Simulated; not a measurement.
# SnO$_{2}$: what the fields show

Input file:

```
crystal:
  lattice:
    - [-1.6079433576, 2.7850395911, 0.0]
    - [1.6079433576, 0.9283465304, 3.8384761035]
    - [3.2158867152, 1.8566930607, -3.8384761035]
  atoms:
    - { symbol: Sn, position: [-0.0450264617, 0.9222725193, 0.5344764153] }
    - { symbol: Sn, position: [0.5450264617, 0.5777274807, -0.0344764153] }
    - { symbol: O, position: [0.0210058351, 0.4825746014, 0.6832474256] }
    - { symbol: O, position: [0.4789941649, 1.0104886682, 0.3202209396] }
    - { symbol: O, position: [0.0210058351, 0.4895113318, 0.1797790604] }
    - { symbol: O, position: [0.4789941649, 0.0174253986, 0.8167525744] }
basis:
  ecutwfc: 520.0
kpoints:
  mp_grid: { grid: [8, 8, 6] }
hamiltonian:
  xc: lda
  pseudopotentials: { kind: paw, paw: { folder: soft_1 } }
  dispersion: d3bj
scf:
  occupations: { method: gaussian, width: 0.05 }
output:
  forces: true
  stress: true
  eigenvalues: true
  write_density: true
  write_potential: true
  elf: true
  volumetric_format: npy
```

Launched as:

```sh
dft run input.yaml --threads 2 --pin off --max-ram 4096MiB --backend cpu --events-out ev --progress --plain --runs-dir out
```

Below, planes, directions and counts refer to the conventional cell (a = 3.22 Å, b = 4.26 Å, c = 5.34 Å, α = 110.14°, β = 90.00°, γ = 90.00°).

Space group P-1; a point of a scan over the structure, not its minimum; a cell that goes back to a database of computed crystals (as listed there, or changed since), not necessarily the ambient phase; not relaxed (largest force 2.0 eV/Å); computed pressure about −7 GPa in this cell; PAW files of the earlier set (soft_1).

These are results of DFT LDA+D3(BJ), scalar-relativistic, plane waves, PAW, not measurements.

In a PAW calculation such maps are meaningful between the atoms, not at the nuclei.

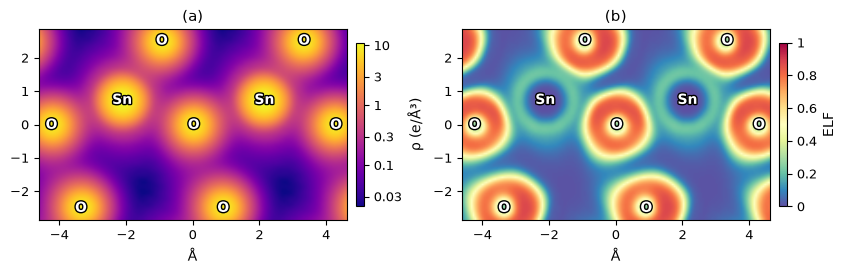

Figure 1. (a) valence electron density; (b) electron localisation function on the (100) plane of the conventional cell.

Describe what can be read from this map.

Answer. The section cuts through Sn and O sites.
Sn–O (2.15 Å): ρ is about 0.55 e/Å³ halfway; the ELF peaks at about 0.80 in the valence shell of O, 0.6 Å from its nucleus, and is about 0.25 at the midpoint: no localised pair shows between them.
Sn–O (2.25 Å): ρ is about 0.43 e/Å³ halfway; the ELF peaks at about 0.85 in the valence shell of O, 0.6 Å from its nucleus, and is about 0.20 at the midpoint: no localised pair shows between them.
Between the atoms the lowest density in this plane is 0.02 e/Å³.

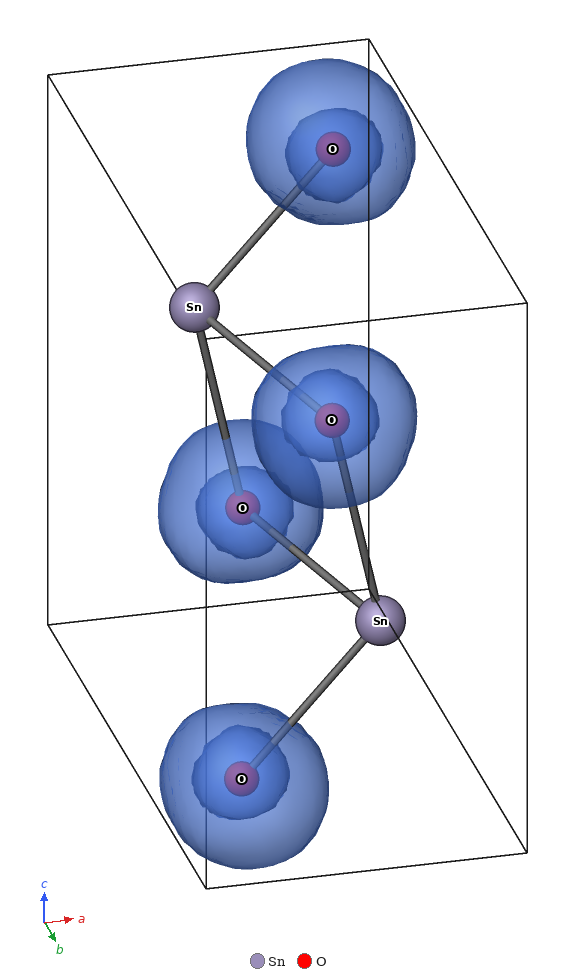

Figure 2. Isosurface of the ELF at 0.75 (blue), seen at an oblique angle. Only the valence region is drawn (cores and ρ < 0.01 e/Å³ removed). Sticks mark near contacts.

Identify the bonds, lone pairs and shells in this picture.

Answer. At this value the surface marks out four regions wrapped around O (the valence shell of each), counted in one cell of 6 atoms. Regions shared between cells count once. Profiles from the grid: Sn–O (2.02 Å): the ELF peaks at about 0.80 in the valence shell of O, 0.6 Å from its nucleus, and is about 0.30 at the midpoint. Sn–O (2.09 Å): the ELF peaks at about 0.80 in the valence shell of O, 0.6 Å from its nucleus, and is about 0.30 at the midpoint; no shared electron pair shows on this line.

Does the calculation make it a metal, or give it a gap?

Answer. It is gapped, with a Kohn–Sham gap of 0.70 eV on the k-point mesh, an upper bound to the gap of this method.

Timing: the LDA+D3(BJ) single point behind this (6 atoms in its input) took 39 s on 2 threads of Arm Neoverse N1, with a peak memory of 0.61 GiB. The host was shared with other jobs. The program was a development build.
